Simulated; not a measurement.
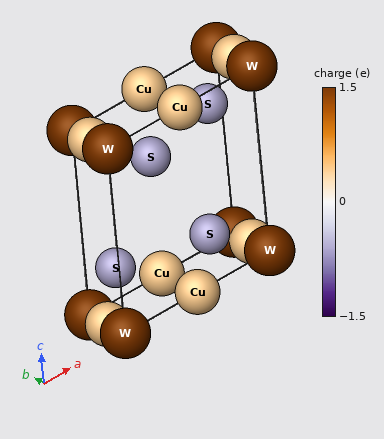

Drawn in the spheres-only manner and seen slightly off an axis. The parallelepiped is the simulation cell. The atoms of this Cu2WS4 cell are coloured by their Bader charge.

Theory: DFT, PAW plane waves, LDA. Numerical settings: plane-wave cutoff 420 eV, the zone sampled with 5×5×5 points, Fermi-Dirac smearing of 0.1 eV, no spin polarisation.

Q: What do the colours say about charge transfer?

A: Most positive: W; most negative: S. Charges: about Cu +0.4 e; W +1.5 e; S -0.6 e.

About the cell: it is a structure as deposited in the Crystallography Open Database, scaled to 100.9 % of the listed volume, and it is unrelaxed. An electronic-structure calculation with the program was run on it.

At this level of theory the cell isn't at rest (force components up to 0.7 eV/Å), so its distances can differ from those at equilibrium, the more so the softer the solid.

Run time: the run behind this (7 atoms in its input) needed 80 s (wall time) on one thread (processor not recorded). The program was a development build.
